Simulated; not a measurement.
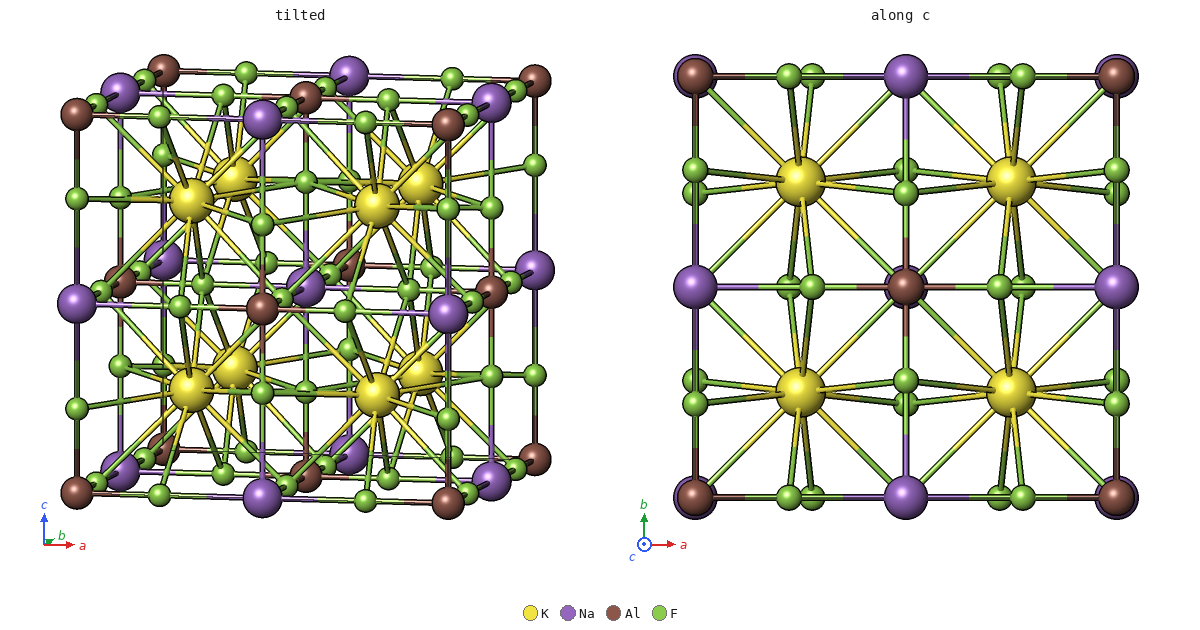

Drawn in the ball-and-stick manner and seen slightly off an axis and along the c axis. Atoms at the boundary of the conventional unit cell (the box) are drawn once for each face, edge or corner they touch. Cell: a = 8.02 Å, b = 8.02 Å, c = 8.02 Å, α = 90.00°, β = 90.00°, γ = 90.00°.

Origin: a structure as deposited in the Crystallography Open Database, scaled to 96.6 % of the listed volume; unrelaxed. An electronic-structure calculation with the program was run on it.

What structure is drawn here?

It has the composition K2NaAlF6. The lattice is face-centred cubic and the space group Fm-3m (No. 225). The structure type is double perovskite (elpasolite, K₂NaAlF₆ type). Content of the cell: 8 K, 4 Na, 4 Al, 24 F (Z = 4). The neighbours of K are twelve F at about 2.8 Å. About every Na there are six F in an octahedral arrangement at about 2.2 Å. Each Al atom is coordinated by six F in an octahedral arrangement at about 1.8 Å. Around each F lie four K, one Na and one Al in a distorted octahedral arrangement (about 2.8 Å to K, 2.2 Å to Na, 1.8 Å to Al). With all bonds counted the structure is a three-dimensional framework. Leaving out the bonds to K and Na, what remains is separate AlF6 groups.

Method: DFT, PAW plane waves, r2SCAN; plane waves up to 500 eV, k-points about 0.23 Å⁻¹ apart, Fermi-Dirac smearing of 0.1 eV, no spin polarisation.

Does it come out as a metal, or with a gap?

An insulator at this level, with a gap of 8.34 eV on the k-mesh.

What charge does Bader's analysis assign to each element?

K +0.90 e; Na +0.90 e; Al +2.63 e; F -0.89 e.

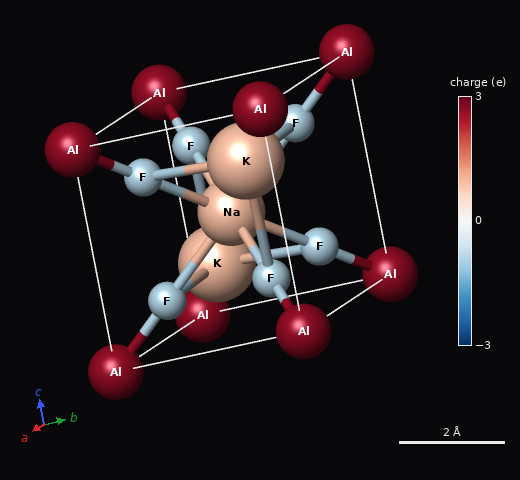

The atoms coloured by those charges. The run's cell of 10 atoms is drawn, so axes and origin can differ from the first picture.

Is this an equilibrium geometry for the method given?

No. The largest force is 0.52 eV/Å, on F. The pressure is 2.8 GPa, so the cell would expand.

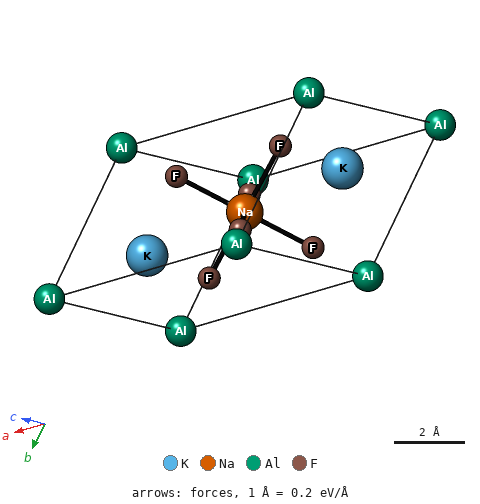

The forces as arrows. The run's cell of 10 atoms is drawn, so axes and origin can differ from the first picture.

Time and hardware: the run behind this (10 atoms in its input) needed 83 s on one thread (processor not recorded). The program was a development build.
